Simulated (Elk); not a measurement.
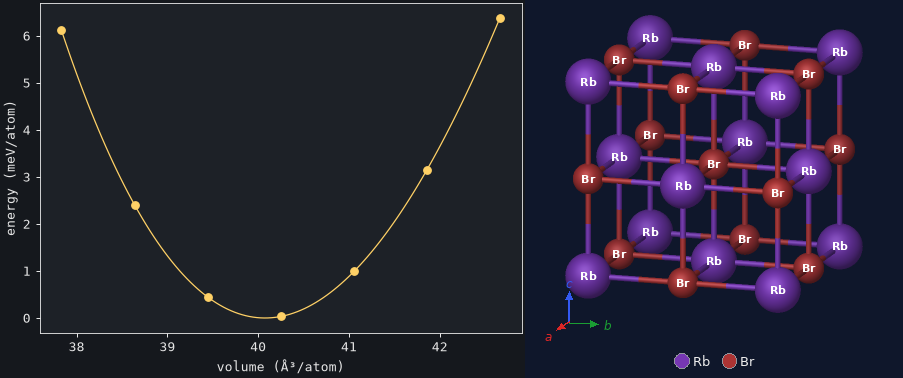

Plotted: energy against volume for RbBr, space group Fm-3m (No. 225). The conventional cell is drawn beside the plot.

Starting cell:
```
CELL_PARAMETERS angstrom
0.00000 3.42700 3.42700
3.42700 0.00000 3.42700
3.42700 3.42700 0.00000
ATOMIC_POSITIONS crystal
Rb 0.00000 0.00000 0.00000
Br 0.50000 0.50000 0.50000
```

Computed with Elk 11.2.3 (patched build): all-electron LAPW DFT, no spin polarisation; energies at scaled volumes of the given cell, shape and fractions fixed, counted from the fit's minimum, third-order Birch-Murnaghan fit. Level: PBEsol.

k mesh 7×7×7; occupations Fermi–Dirac; smearing width 0.05 eV; potentials APW+lo converged; program settings rgkmax 10.

This calculation gives: equilibrium volume 40.08 Å³/atom and bulk modulus 13.9 GPa.

Now Rb is replaced by Ag on all its sites, which gives AgBr in the same structure. The second calculation uses k mesh 8×8×8. What happens?

The equilibrium volume falls from 40.08 to 22.84 Å³/atom (−43 %) and the bulk modulus rises from 13.9 to 52.4 GPa (+277 %).

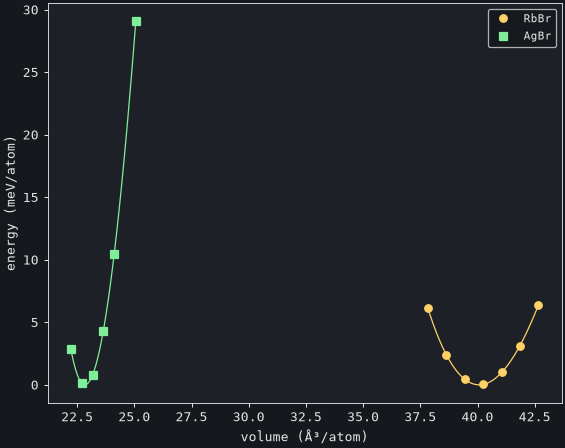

The two results together.

V0 and the bulk modulus come from third-order Birch–Murnaghan fits.

Of two timed runs behind this (PBEsol single point; inputs of 2 atoms), the shorter took 63 s of wall time and the longer 2.7 min, on 4 threads of AMD EPYC 9R45 (Zen 5) or Intel Xeon Platinum 8488C (Sapphire Rapids). Launch command: `OMP_NUM_THREADS=4 elk`. The hosts were shared, so the times are rough.
